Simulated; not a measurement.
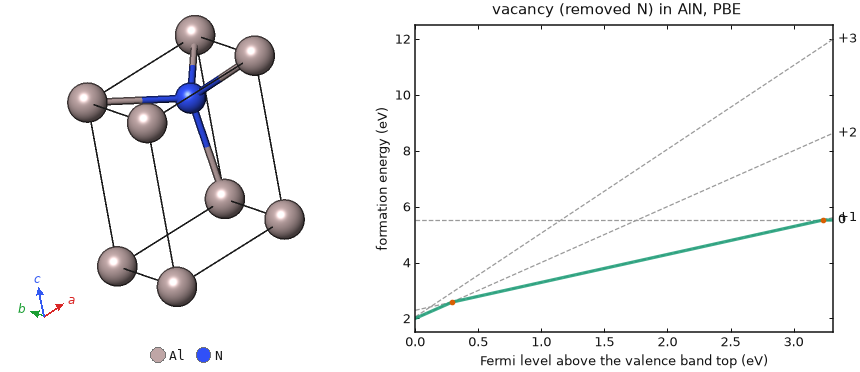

The plot gives the computed formation energy of each charge state against the Fermi level for vacancy (removed N) in AlN. The thick line follows the lowest charge state; the axis spans the host's computed gap. The cell is drawn beside the plot.

Structure:
```
CELL_PARAMETERS angstrom
0.00000 2.20160 2.20160
2.20160 0.00000 2.20160
2.20160 2.20160 0.00000
ATOMIC_POSITIONS crystal
Al 0.00000 0.00000 0.00000
N 0.75000 0.75000 0.75000
```

How it was computed, with an electronic-structure code: charge states of a point defect in a periodic supercell, each relaxed, energies over the elements' standard states with the Fermi level at the host's valence band top, point-charge and potential alignment terms added, no band filling term, levels over that top; plane waves with PAW datasets; energies extrapolated to zero smearing. Level: PBE, allowed.

- host atoms in supercell: 32
- wave cutoff: 420 eV
- k mesh: 2×2×2
- occupations: Gaussian
- smearing width: 0.01 eV
- k shift: (0.5, 0.5, 0.5) (mesh steps)
- start displacement: 0.05 Å
- defect kind: vacancy
- removed element: N
- added element: none
- defect place: (0.75, 0.75, 0.75) (fraction of the host cell vector)
- host gap: 3.312 eV
- static dielectric xx yy zz: (8.66, 8.66, 8.66)

> Where do the charge transition levels lie?

The stable charge changes at 0.29 eV (+2/+1) and 3.23 eV (+1/0) above the valence band top.

> Which charge is stable in p-type, intrinsic and n-type conditions?

Of the charges run, the lowest is +2 at the valence band top, +1 at mid-gap and 0 at the conduction band bottom, 3.31 eV higher.

> What is the formation energy at mid-gap?

With the Fermi level at mid-gap the formation energy is 3.9 eV against the elements' standard states.

Caveats: a crossing between the sampled k points may be missed; charged cell in a neutralising background; coarse k mesh; fractional moment from partly filled bands; potential alignment in doubt; random start near the defect, other minima possible; small supercell.

Wall times: PBE single point (32 atoms), 1.1 s on 4 threads of AMD EPYC 9R45 (Zen 5); PBE relaxation (4 runs, 31 atoms), 21 to 87 s each on 4 threads of Arm Neoverse V1. Launch command: `dft run input.yaml --threads 4 --pin off --max-ram 10240MiB --backend cpu --events-out ev --progress --plain --runs-dir out`. This isn't a like-for-like benchmark. The machines were shared, so the times are rough. The program was a development build.
